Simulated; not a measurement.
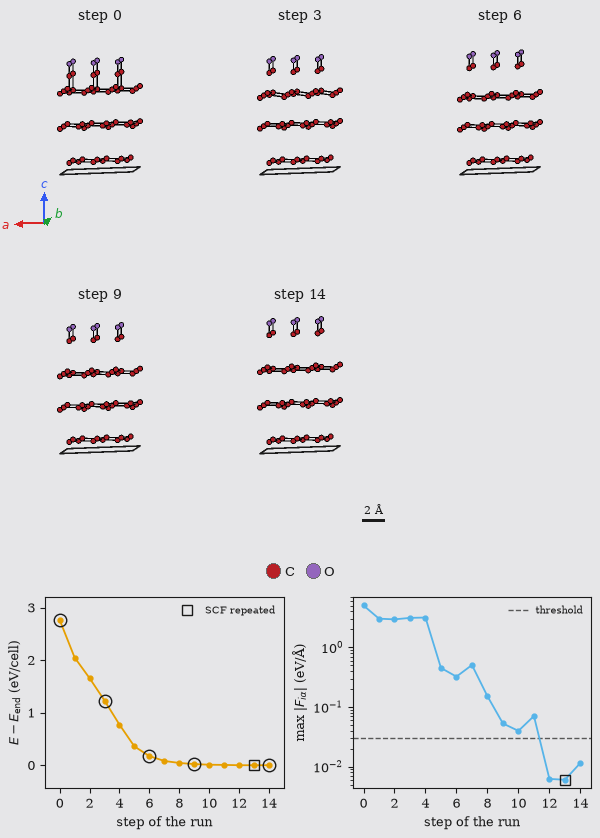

Frames of a constrained relaxation of a slab of composition C$_{7}$O (cut from the R-3m phase), marked on the history of the run. Style: ball-and-stick. Shown: the 3 × 2 repeat of the cell, outlined in the plane, without the vacuum, from a free direction.

Case: CO put at a top C site. The slab is the (0 0 1) face of C with CO on it. 2 atoms are held fixed.

Method: DFT PBE+D3(BJ), scalar-relativistic, plane waves, PAW. Set-up: plane-wave cutoff 420 eV; k-point mesh 12 × 12 × 1; occupations gaussian; smearing width 0.05 eV; no spin polarisation; dipole correction; atoms relaxed in a fixed cell; force threshold 0.03 eV/Å; at most 70 steps.

### Describe the path.

The largest moves, 1.88 Å, are those of C and O atoms. By element the largest moves are C 1.88 Å, O 1.87 Å. The cell doesn't change. Near-neighbour distances that change, for instance: C–C 1.580 → 3.417 Å, C–C 2.128 → 3.702 Å, C–O 1.150 → 1.134 Å. Near contacts open: C–C (1.58 → 3.42 Å). Over 13 accepted moves (14 points after the start) the energy falls by 2.765 eV per cell of the calculation. Largest force component: 5 eV/Å at the start, 0.012 eV/Å at the end. 1 step only repeated the SCF at the same geometry. From step 0 to 3: a C atom moves most (0.40 Å), energy −1.534 eV per cell of the calculation. From step 3 to 6: the O atom moves most (0.46 Å), energy −1.057 eV per cell of the calculation. From step 6 to 9: C and O atoms move most (0.59 Å), energy −0.152 eV per cell of the calculation. From step 9 to 14: C and O atoms move most (0.56 Å), energy −21.9 meV per cell of the calculation.

| step | E − E(0), meV/atom | largest force component, eV/Å | note |
| --- | --- | --- | --- |
| 0 | 0.00 | 5.0369 |  |
| 1 | -89.36 | 3.0258 |  |
| 2 | -138.42 | 2.9446 |  |
| 3 | -191.73 | 3.1185 |  |
| 4 | -249.03 | 3.1599 |  |
| 5 | -300.94 | 0.4511 |  |
| 6 | -323.83 | 0.3227 |  |
| 7 | -335.46 | 0.5057 |  |
| 8 | -340.22 | 0.1515 |  |
| 9 | -342.85 | 0.0529 |  |
| 10 | -344.40 | 0.0397 |  |
| 11 | -344.82 | 0.0705 |  |
| 12 | -345.58 | 0.0062 |  |
| 13 | -345.58 | 0.0060 | same geometry, SCF repeated |
| 14 | -345.60 | 0.0115 |  |

Limits of the set-up: the periodic images lie only 2.5 Å apart, so the values are limited by the cell's size.

Cost: the PBE+D3(BJ) relaxation behind this (8 atoms in its input) took 95 s (wall time) on one thread of Intel Xeon Platinum 8488C (Sapphire Rapids), with a peak memory of 0.41 GiB. Command: `dft run input.yaml --threads 1 --pin off --max-ram 2560MiB --backend cpu --events-out ev --progress --plain --runs-dir out`. The host was shared with other jobs. The program was a development build.
